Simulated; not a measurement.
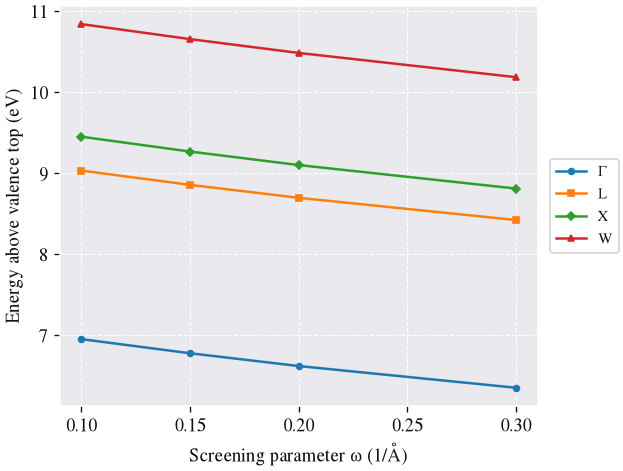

Lowest conduction level at each named k point, counted from the valence-band top at Γ.

System: rocksalt NaCl, space group Fm-3m (No. 225), 2 atoms in the primitive cell; cubic a = 5.588 Å. The screening parameter of a hybrid of HSE form with 25 % short-range exact exchange is varied; a larger ω cuts the exact exchange off at shorter range. Level of theory: built-in PAW, no spin polarisation, no spin-orbit coupling, 4×4×4 k mesh, 420 eV cutoff, Fermi-Dirac smearing of 0.05 eV.

How does each level move from ω = 0.1 Å⁻¹ to ω = 0.3 Å⁻¹?

Γ falls by 0.59 eV, L falls by 0.61 eV, X falls by 0.64 eV and W falls by 0.65 eV.

Which of these conduction levels is lowest, and does that change?

The lowest is the one at Γ, over the whole range, so among these points the gap stays direct.

The values:
| screening | Γ (eV) | L (eV) | X (eV) | W (eV) |
| --- | --- | --- | --- | --- |
| ω = 0.1 Å⁻¹ | 6.95 | 9.03 | 9.45 | 10.84 |
| ω = 0.15 Å⁻¹ | 6.78 | 8.86 | 9.27 | 10.66 |
| ω = 0.2 Å⁻¹ | 6.62 | 8.70 | 9.10 | 10.48 |
| ω = 0.3 Å⁻¹ | 6.36 | 8.42 | 8.81 | 10.19 |

The k mesh is coarse, so the values aren't converged, least of all with exact exchange. The PAW data sets were made with another functional. The cell is a database's computed one.

Time and hardware: 4 timed runs behind this (inputs of 2 atoms) took 4.6 to 4.7 s of wall time each, on 2 threads of Arm Neoverse V1. Launch command: `dft run input.yaml --threads 2 --pin off --max-ram 5632MiB --backend cpu --events-out ev --progress --plain --runs-dir out`. The hosts were shared with other jobs. The program was a development build.
